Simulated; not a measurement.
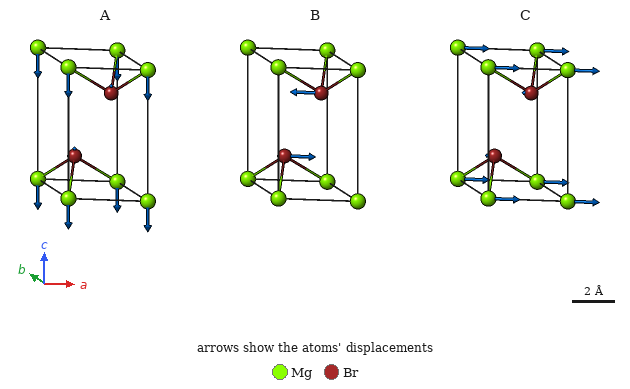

Modes of crystalline MgBr2 at 0.98 times its rest volume, space group P-3m1 (No. 164), at the zone centre (one member of each degenerate set). Displacements are drawn as blue arrows; their common scale and sign are arbitrary. The picture is a ball-and-stick view of the cell of the calculation, seen from a free direction.

These are results of DFT PBEsol, scalar-relativistic, plane waves, PAW, not measurements.

Frequencies are those without the non-analytic (LO–TO) term.

Q: Give the symmetry species and the selection rules of each.

A: A is A₂u, infrared-active by symmetry (306 cm⁻¹). B is E_g, Raman-active by symmetry (92 cm⁻¹). C is E_u, infrared-active by symmetry (208 cm⁻¹). The crystal has a centre of inversion, so no mode is both.

Time and hardware: the PBEsol phonon run behind this took 99 s of wall time on one thread (processor not recorded). The program was a development build.
